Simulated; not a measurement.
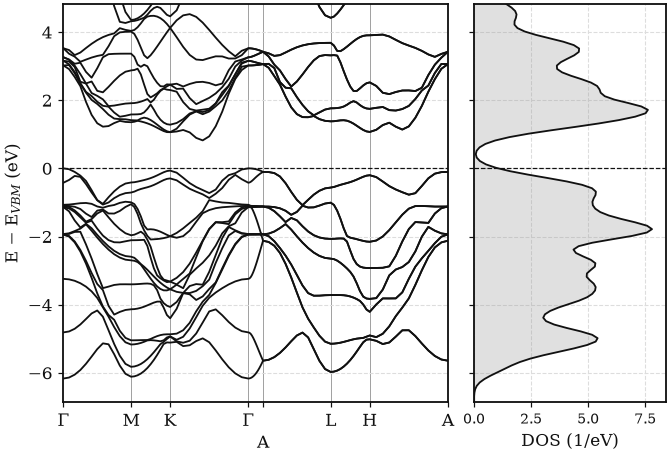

Band structure and density of states. Energies are counted from the top of the valence band. The path runs straight from each named point to the next. The DOS curve is built from the levels of the k mesh with Gaussians 0.55 eV wide, which also blur the band edges; ripples of that width can come from the mesh.

**Which of these calculations gave it?**
A. NiAs-type TiSe, space group P6_3/mmc, 4 atoms in the cell (a = 3.559 Å, c = 6.220 Å (hexagonal axes)); r2SCAN
B. MoTe$_{2}$, space group P6_3/mmc, 6 atoms in the cell (a = 3.518 Å, c = 13.974 Å (hexagonal axes)); r2SCAN
C. TePtSe, space group P3m1, 3 atoms in the cell (a = 3.908 Å, c = 5.342 Å (hexagonal axes)); PBEsol+U

B. A semiconductor. The gap along this path is 0.82 eV and indirect, from the valence-band top at Γ to the conduction-band bottom between K and Γ; the smallest direct gap is 1.13 eV, at K. At K the top valence band lies only 0.07 eV lower. The top valence level at Γ is a single band, not degenerate (spin aside). The top valence band spans 1.1 eV and the lowest conduction band 2.2 eV. A hexagonal (primitive) lattice: the path Γ–M–K–Γ–A–L–H–A runs through the special points of its Brillouin zone.

Method: r2SCAN, all-electron LAPW, no spin polarisation, no spin-orbit coupling, 9×9×2 k mesh, Fermi-Dirac smearing of 0.05 eV.

Spin-orbit coupling is left out, which matters for Te and Mo. LDA, GGA and most meta-GGA functionals understate gaps.

Time and hardware: 3 timed runs behind this (inputs of 3 to 6 atoms) took 5.7 to 68 s of wall time each, on 2 to 4 threads of various AMD EPYC and Intel Xeon processors. Launch command of the longest: `dft run input.yaml --threads 4 --pin off --max-ram 12288MiB --backend cpu --events-out ev --progress --plain --runs-dir out`. The hosts were shared, so the times are rough. The program was a development build.
